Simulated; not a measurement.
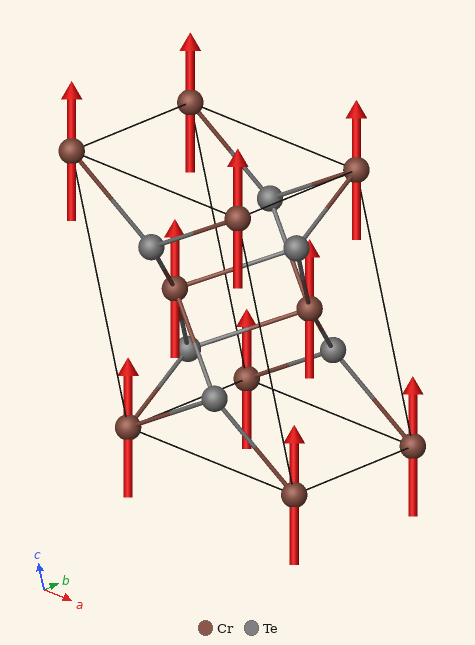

Shown here is a ball-and-stick view of the crystal, taken slightly off an axis. One cell (the run's own, in a reduced setting) is framed, with atoms on its boundary repeated. Arrows are the site magnetic moments above 0.25 μB (those induced on non-metal atoms are left out); longer means larger, and red and blue are up and down (without spin-orbit coupling the axis itself is arbitrary).

This is the state reached for Cr3Te4. Electronic-structure method: unnamed code, DFT PBE+D3(BJ), scalar-relativistic, plane waves, PAW. Parameters: E_cut = 420 eV, k-points about 0.17 Å⁻¹ apart, Gaussian smearing of 0.1 eV, collinear spins.

> Read the magnetic state from the picture.

Ferromagnetic (within this cell). Site moments: 3 Cr +3.1 μB. The net spin moment of the whole cell is 9.7 μB, including what lies between the atoms and on sites without an arrow.

The cell started as a structure listed in the Materials Project. The structure drawn was relaxed with DFT PBE+D3(BJ), scalar-relativistic, plane waves, PAW.

Cost: the PBE+D3(BJ) cell relaxation behind this (7 atoms in its input) needed 19 min of wall time on 4 threads of Arm Neoverse V1, with a peak memory of 2.8 GiB. Command: `dft run input.yaml --threads 4 --pin off --max-ram 8192MiB --backend cpu --events-out ev --progress --plain --runs-dir out`. The host was shared, and the program was a development build.
